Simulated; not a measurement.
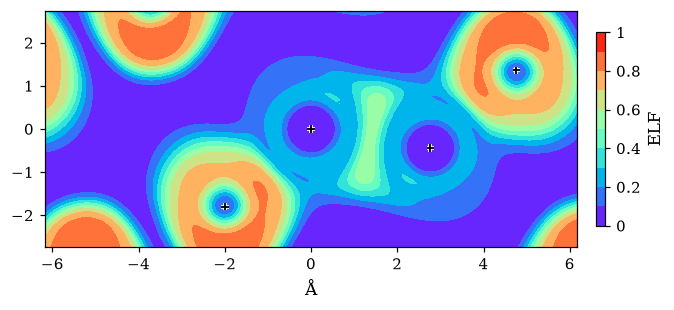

The electron localisation function on a plane through atoms (crosses mark nuclei in the plane).

The calculation used Kohn-Sham DFT of a periodic cell, PBE, built-in PAW.

Candidates:
A. InAs, a = 6.15 Å, b = 6.15 Å, c = 6.15 Å, α = 90.00°, β = 90.00°, γ = 90.00°. Space group F-43m.
B. InSe, a = 11.65 Å, b = 4.11 Å, c = 5.07 Å, α = 90.00°, β = 109.86°, γ = 90.00°. Space group C2/m; a cell that goes back to a database of computed crystals (as listed there, or changed since), not necessarily the ambient phase.
C. ScCd, a = 3.60 Å, b = 3.60 Å, c = 3.60 Å, α = 90.00°, β = 90.00°, γ = 90.00°. Space group Pm-3m; a cell that goes back to a database of computed crystals (as listed there, or changed since), not necessarily the ambient phase; computed pressure about −3 GPa in this cell.

**Which system is this?**

Candidate B: InSe on the (010) plane of the conventional cell, which holds In and Se. In–Se (2.69 Å): the ELF is about 0.50 at the midpoint. In–In (2.80 Å): the ELF reaches about 0.55 near the midpoint.

Time and hardware: 3 timed runs behind this (PBE single point; inputs of 2 to 4 atoms) needed 1.1 to 9.4 s of wall time each, on 1 to 2 threads of Arm Neoverse V2 or Intel Xeon at 2.3 GHz. The hosts were shared with other jobs. The program was a development build.
